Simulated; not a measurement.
# Calculations on HfS2

## 1. Relaxation

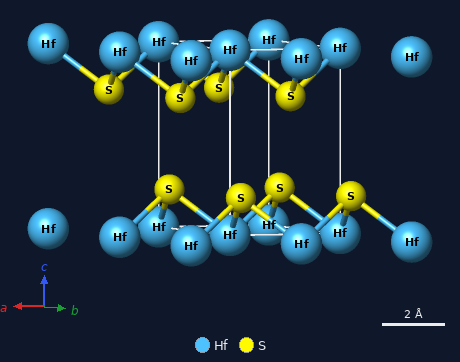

This is the input geometry for a relaxation of crystalline HfS₂ (set up in P-3m1). A ball-and-stick model of the cell of the calculation, repeated 2 × 2 × 1 with one cell outlined, seen from a free direction.

The calculation used DFT PBE+D3(BJ), scalar-relativistic, plane waves, PAW.

The input:
```yaml
crystal:
  lattice:
    - [3.63966418, 0.0, 0.0]
    - [-1.81983209, 3.1520416411, 0.0]
    - [0.0, 0.0, 6.05556247]
  atoms:
    - { symbol: Hf, position: [0.0, 0.0, 0.0] }
    - { symbol: S, position: [0.66666667, 0.33333333, 0.76395205] }
    - { symbol: S, position: [0.33333333, 0.66666667, 0.23604795] }
basis:
  ecutwfc: 420
kpoints:
  mp_grid: { grid: [12, 12, 6] }
hamiltonian:
  xc: pbe
  dispersion: d3bj
scf:
  occupations: { method: gaussian, width: 0.02 }
output:
  forces: true
  stress: true
  eigenvalues: true
  write_density: true
  write_potential: true
  elf: true
  volumetric_format: npy
relax:
  adjacent_minimum: "off"
  f_tol: 0.005
  max_steps: 80
  cell: { stress_tol: 0.05 }
```

Command:
```bash
dft run input.yaml --threads 1 --pin off --max-ram 2560MiB --backend cpu --events-out ev --progress --plain --runs-dir out
```

Q: Predict the outcome.

A: The energy falls by 9.5 meV per atom in 4 accepted moves (7 points after the start). Largest force component: 0.23 eV/Å at the start, 0.00067 eV/Å at the end. Pressure: −0.52 GPa at the start and −0.01 GPa at the end. The line search rejected the trial steps at points 1, 5 of the run, counted from 0. At 1 point the geometry stayed and the basis and grid were re-selected for the new cell (energy shift of 0.2 meV per atom at most each time). The largest moves relative to the cell, 0.094 Å, are those of S2 and S3. S2 goes along −c. Hf stays in place. The volume changes by −6.5 %, with a = b 3.640 → 3.606 Å (−0.9 %), c 6.056 → 5.770 Å (−4.7 %). The space group stays P-3m1 (No. 164). Cost: 83 s on 1 thread of Intel(R) Xeon(R) Platinum 8259CL CPU @ 2.50GHz (Skylake/Cascade Lake), with other jobs on the host, peak memory 0.51 GiB.

Step by step:

| step | E − E(0), meV/atom | largest force component, eV/Å | pressure, GPa | volume, Å³/atom | note |
| --- | --- | --- | --- | --- | --- |
| 0 | 0.00 | 0.2303 | -0.52 | 23.157 |  |
| 1 | 2.76 | 0.4978 | -0.53 | 21.212 | rejected |
| 2 | -6.99 | 0.0389 | -0.49 | 22.409 |  |
| 3 | -9.55 | 0.0224 | -0.04 | 21.706 |  |
| 4 | -9.67 | 0.0053 | -0.08 | 21.682 |  |
| 5 | -9.67 | 0.0243 | 0.16 | 21.632 | rejected |
| 6 | -9.68 | 0.0005 | -0.01 | 21.659 |  |
| 7 | -9.49 | 0.0007 | -0.01 | 21.659 | same geometry, new basis |

The end point in the same view:

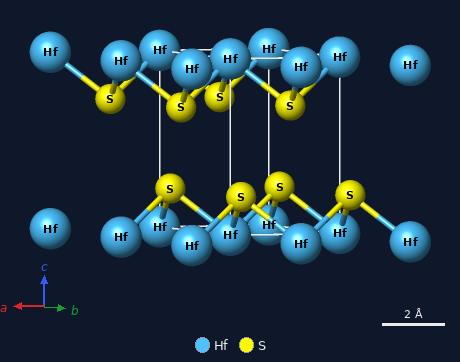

## 2. Relaxation

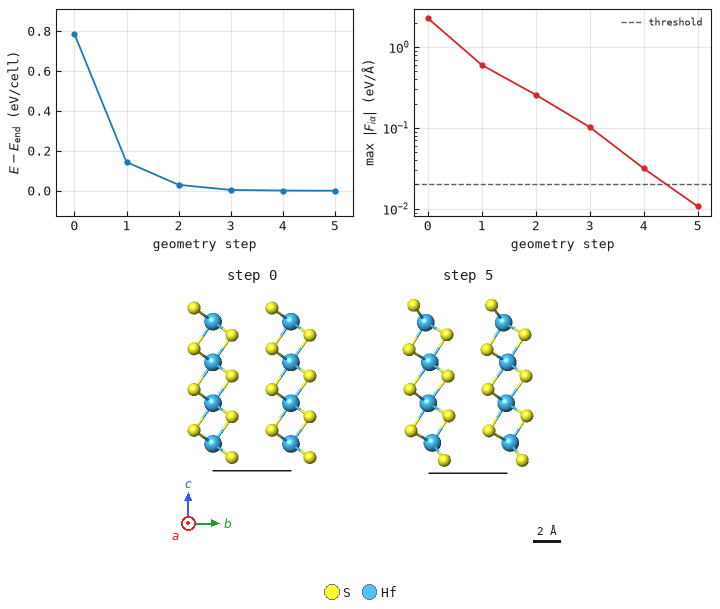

First and last geometry of a relaxation of a slab of composition HfS2 (cut from the P-3m1 phase), with the history of the run. The picture is a ball-and-stick view of the cell of the calculation, outlined in the plane, without the vacuum, seen along the a axis.

Case: (1 0 0) slab, atoms relaxed. The slab is the (1 0 0) face of HfS2.

These are results of DFT PBEsol, scalar-relativistic, plane waves, PAW, not measurements.

The input:
```yaml
crystal:
  lattice:
    - [3.5922573171, 0.0, 0.0]
    - [0.0, 5.9463243667, 0.0]
    - [0.0, 0.0, 26.4069490096]
  atoms:
    - { symbol: S, position: [0.0, 0.2437980662, 0.2840161503] }
    - { symbol: Hf, position: [0.5, 0.0, 0.3232859412] }
    - { symbol: S, position: [0.0, 0.7562019338, 0.362555732] }
    - { symbol: S, position: [0.5, 0.2437980662, 0.4018255229] }
    - { symbol: Hf, position: [0.0, 0.0, 0.4410953137] }
    - { symbol: S, position: [0.5, 0.7562019338, 0.4803651046] }
    - { symbol: S, position: [0.0, 0.2437980662, 0.5196348954] }
    - { symbol: Hf, position: [0.5, 0.0, 0.5589046863] }
    - { symbol: S, position: [0.0, 0.7562019338, 0.5981744771] }
    - { symbol: S, position: [0.5, 0.2437980662, 0.637444268] }
    - { symbol: Hf, position: [0.0, 0.0, 0.6767140588] }
    - { symbol: S, position: [0.5, 0.7562019338, 0.7159838497] }
basis:
  ecutwfc: 420
kpoints:
  mp_grid: { grid: [7, 5, 1] }
hamiltonian:
  xc: pbesol
scf:
  occupations: { method: gaussian, width: 0.05 }
output:
  forces: true
  eigenvalues: true
  write_density: true
  write_potential: true
  elf: true
  volumetric_format: npy
relax:
  adjacent_minimum: "off"
  f_tol: 0.02
  max_steps: 60
efield:
  axis: 3
  dipole_correction: true
  ramp_width: 0.04
```

Run as
```bash
dft run input.yaml --threads 1 --pin off --max-ram 2560MiB --backend cpu --events-out ev --progress --plain --runs-dir out
```

Read the history and describe the run.

It converged. The energy falls by 0.786 eV per cell of the calculation in 5 geometry steps. The largest force component goes from 2.3 to 0.011 eV/Å. The largest moves relative to the layer's centre, 0.35 Å, are those of S1 and S12. S12 goes at 52° to the normal (+c side). By element the largest moves are S 0.35 Å, Hf 0.26 Å. The lattice vectors keep their values. Some distances before and after: Hf11–S12 2.530 → 2.415 Å, Hf2–S3 2.530 → 2.590 Å, Hf8–S10 2.530 → 2.482 Å, Hf8–S9 2.530 → 2.577 Å. Among the angles between lasting bonds that change: S1–Hf2–S3 180.0° → 161.7°, S1–Hf2–S4 90.4° → 105.7°, S1–Hf2–S1 90.4° → 96.1°. The run took 4.3 min on 1 thread of Intel(R) Xeon(R) 6975P-C (Granite Rapids) (shared host), peak memory 0.95 GiB.

```json
{"step": "0", "E − E(0), meV/atom": "0.00", "largest force component, eV/Å": "2.2824"}
{"step": "1", "E − E(0), meV/atom": "-53.55", "largest force component, eV/Å": "0.6020"}
{"step": "2", "E − E(0), meV/atom": "-63.05", "largest force component, eV/Å": "0.2573"}
{"step": "3", "E − E(0), meV/atom": "-65.17", "largest force component, eV/Å": "0.1024"}
{"step": "4", "E − E(0), meV/atom": "-65.44", "largest force component, eV/Å": "0.0316"}
{"step": "5", "E − E(0), meV/atom": "-65.52", "largest force component, eV/Å": "0.0107"}
```

## 3. A change

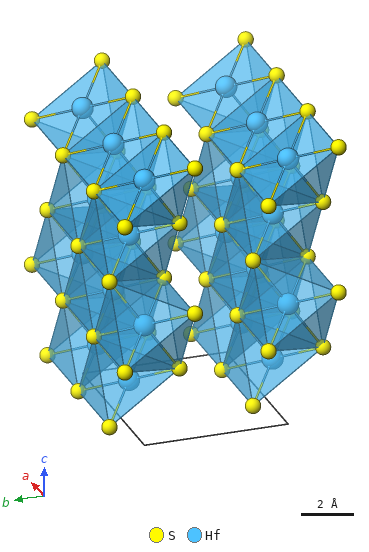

The starting point is a (1 0 0) slab of HfS2 as cut from the relaxed bulk. The picture is a polyhedral view of the 2 × 1 repeat of the cell, outlined in the plane, without the vacuum, seen from a free direction.

The calculation used DFT PBEsol, scalar-relativistic, plane waves, PAW. Settings: plane-wave cutoff 420 eV; occupations gaussian; no spin polarisation. The k-mesh is chosen for each cell (12×12×6, 7×5×1). Smearing widths differ between the runs.

The variant: The atoms of the slab are relaxed at the bulk's in-plane cell.

Q: What is the effect?

A: The surface energy (mean of the two faces) falls from 0.99 to 0.70 J/m². The top spacing, between the S and Hf planes, goes from 1.04 to 1.33 Å (+28.1 %), the bottom one (S to Hf) from 1.04 to 1.33 Å (+28.1 %). The lattice vectors keep their values. The largest moves relative to the layer's centre, 0.35 Å, are those of S atoms. Largest moves by element: S 0.35 Å, Hf 0.26 Å. Among the bonded contacts that change: Hf–S 2.530 → 2.415 to 2.590 Å.

The changed structure in the same view:

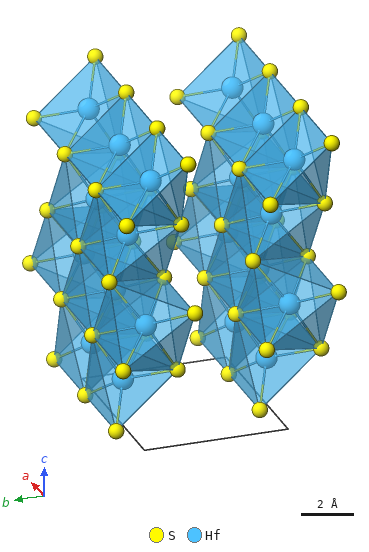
